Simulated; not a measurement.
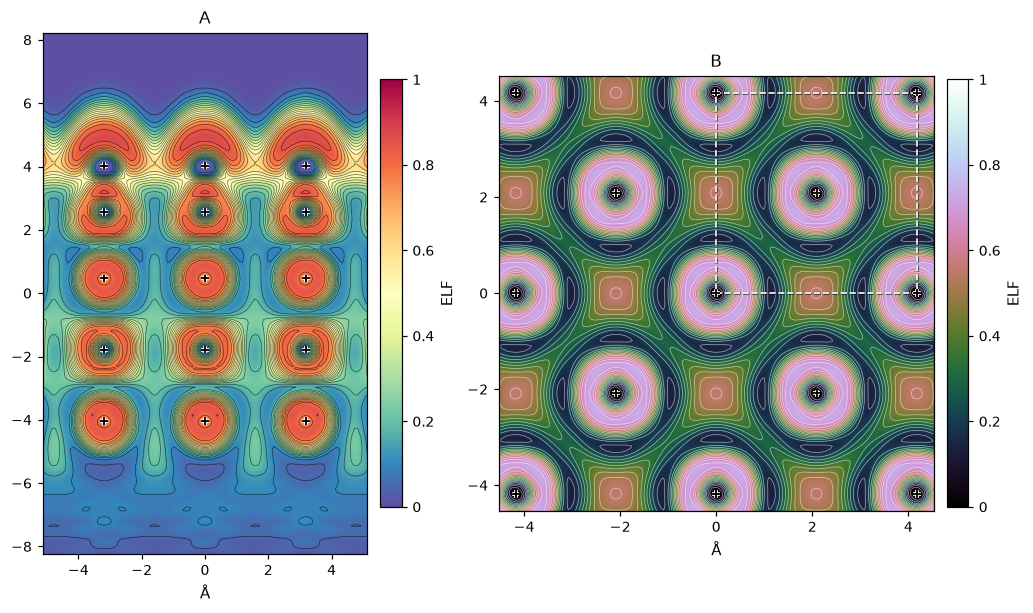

The electron localisation function of 2 systems, each on a plane through atoms (crosses mark nuclei in the plane).

Level of theory: DFT PBEsol, scalar-relativistic, plane waves, PAW.

System 1: Hf4BN4 (slab), the (010) plane of the calculation cell, a cut from vacuum to vacuum. Relaxed with some atoms or directions held in place (force components of up to 1.8 eV/Å remain); computed without spin polarisation.

System 2: Ta, the (010) plane of the conventional cell. Space group Fm-3m; computed without spin polarisation.

```
CELL_PARAMETERS angstrom
4.17559 0.00000 0.00000
0.00000 4.17559 0.00000
0.00000 0.00000 4.17559
ATOMIC_POSITIONS crystal
Ta 0.00000 0.00000 0.00000
Ta 0.50000 0.50000 0.00000
Ta 0.50000 0.00000 0.50000
Ta 0.00000 0.50000 0.50000
```

### Which map belongs to which system?

Panel A is system 1, Hf4BN4: the plane holds Hf, N and B. B–N (1.46 Å): the ELF peaks at about 0.85 between the atoms. Panel B is system 2, Ta: the plane holds Ta. Ta–Ta (2.95 Å): the ELF is about 0.30 at the midpoint; no localised pair shows between them.

Wall time of the runs: PBEsol single point, 1.2 s; PBEsol relaxation (9 atoms), 2.7 min. They ran on 2 threads of Arm Neoverse V1. This isn't a like-for-like benchmark. The hosts were shared, so the times are rough. The program was a development build.
